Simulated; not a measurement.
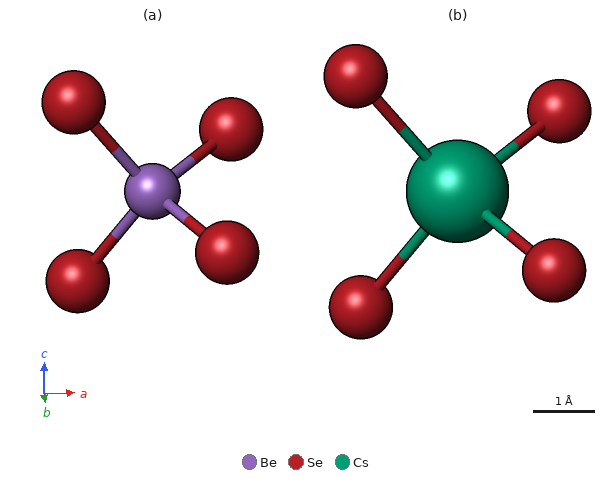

Left: perfect BeSe. Right: the same region with one point defect, after relaxing the atoms in a supercell of 54 sites. Style: ball-and-stick. Shown: the atoms within 3.3 Å of one point, from a free direction.

Theory: DFT, PBE, plane-wave PAW, default files, scalar-relativistic. (plane-wave cutoff 420 eV; k-point mesh 2 × 2 × 2; occupations fermi dirac; smearing width 0.01 eV; no spin polarisation) A uniform background neutralises the charged cell. The axes drawn are those of the host's conventional cell.

Which defect is it?

A beryllium atom is replaced by caesium.

The charge state of the cell is −1.

What does the relaxation do around it?

In the host the Be atom has 4 Se at 2.20 Å; the Cs atom ends with 4 Se at 2.84 Å. Of the host's atoms, a selenium atom moves furthest from its site, by 0.64 Å. Relaxing the atoms from the host's sites lowers the energy by 14.44 eV.

Limits of the set-up: the cell is charged, on a uniform background, and energies carry no finite-size correction.

Timing: the run behind this (54 atoms in its input) took 6.9 min of wall time on one thread of Arm Neoverse V2. The command was `dft run input.yaml --threads 1 --pin off --max-ram 3072MiB --backend cpu --events-out ev --progress --plain --runs-dir out`. The machine was shared, so the time is rough. The program was a development build.
